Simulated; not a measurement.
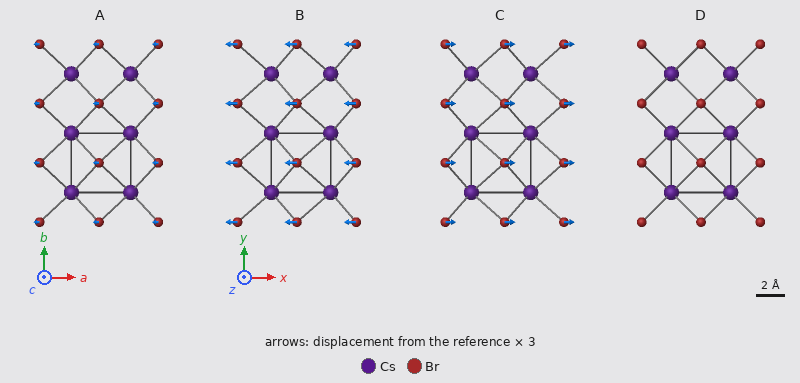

A scan of a crystal of CsBr (Pm-3m): the whole Br sublattice is shifted rigidly, along Cartesian [1 0 0], all else fixed. The picture is a ball-and-stick view of the cell of the calculation, repeated 1 × 2 × 2 with one cell outlined, seen along the c axis. Blue arrows: displacements from the reference.

The calculation used DFT PBE, scalar-relativistic, plane waves, PAW. Set-up: plane-wave cutoff 420 eV; k-point mesh 6 × 6 × 6; occupations gaussian; smearing width 0.05 eV; no spin polarisation. Energies (free energies at the smearing named) are counted from the cell as listed in its source, which wasn't relaxed.

**Order these geometries by energy, lowest first.**

Lowest first: D (the displacement 0.00 Å, 0.0 meV/cell), A (the displacement −0.15 Å, 9.9 meV/cell), C (the displacement 0.2625 Å, 30.6 meV/cell), B (the displacement −0.30 Å, 40.1 meV/cell). Over the whole scan: the lowest computed point lies at the displacement 0.00 Å (0.0 meV/cell). A fit over the points gives a curvature at zero of about 0.88 eV/Å² per cell. The well is symmetric. At the highest point the shortest interatomic distance is 3.55 Å, against 3.71 Å in the reference. The distortion takes the space group from Pm-3m to P4mm.

Run times: 9 of the runs behind this (PBE single point; inputs of 2 atoms) took 2 to 4.8 s of wall time each (median 4.7 s), on one thread of Arm Neoverse V1. Launch command: `dft run input.yaml --threads 1 --pin off --max-ram 2560MiB --backend cpu --events-out ev --progress --plain --runs-dir out`. The hosts were shared, so the times are rough. The program was a development build.
